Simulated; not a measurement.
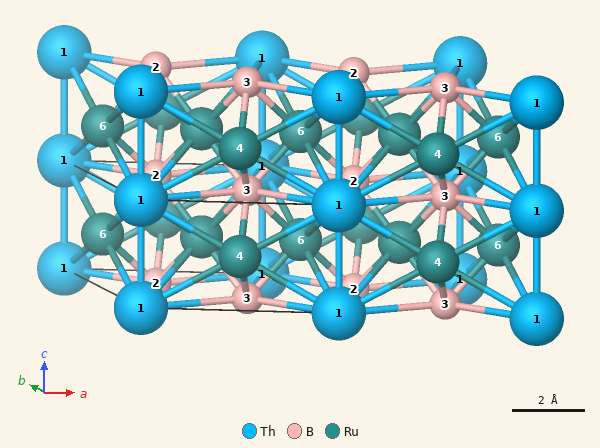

The starting point is a crystal of ThB2Ru3 (built on the ThB2Ru3-type type). A ball-and-stick model of the cell of the calculation, repeated 2 × 1 × 2 with one cell outlined, seen slightly off an axis.

Computed with DFT PBE, scalar-relativistic, plane waves, PAW. Settings: plane-wave cutoff 420 eV; k-point mesh 6 × 6 × 10; occupations gaussian; smearing width 0.05 eV; no spin polarisation.

Change: The cell is strained by +0.5 % along [1 0 −2], −0.5 % along [1 0 2], none along the third axis (volume 0.0 %), the atoms keeping their fractional coordinates. No relaxation follows.

Q: What is the effect?

A: Some distances before and after: Ru–Th 3.170 → 3.157 to 3.184 Å, B–Ru 2.219 → 2.210 to 2.229 Å. The space group (tolerance 0.01 Å) goes from P6/mmm (No. 191) to C2/m (No. 12). The energy changes by less than 1 meV per atom. Pressure: 0.1 GPa before, 0.0 GPa after. The principal stresses (compression positive) are 0.8 GPa along [1 0 2], −0.8 GPa along [1 0 −2], none along the third axis. The forces stay under 0.01 eV/Å. It is metallic before and after.

Wall time of the runs with 6 atoms in the input: PBE single point, 5.6 s; PBE fixed-volume relaxation, 11 s. They ran on 4 threads of Arm Neoverse V1. The times give a sense of scale, and aren't a controlled comparison. The hosts were shared with other jobs. The program was a development build.
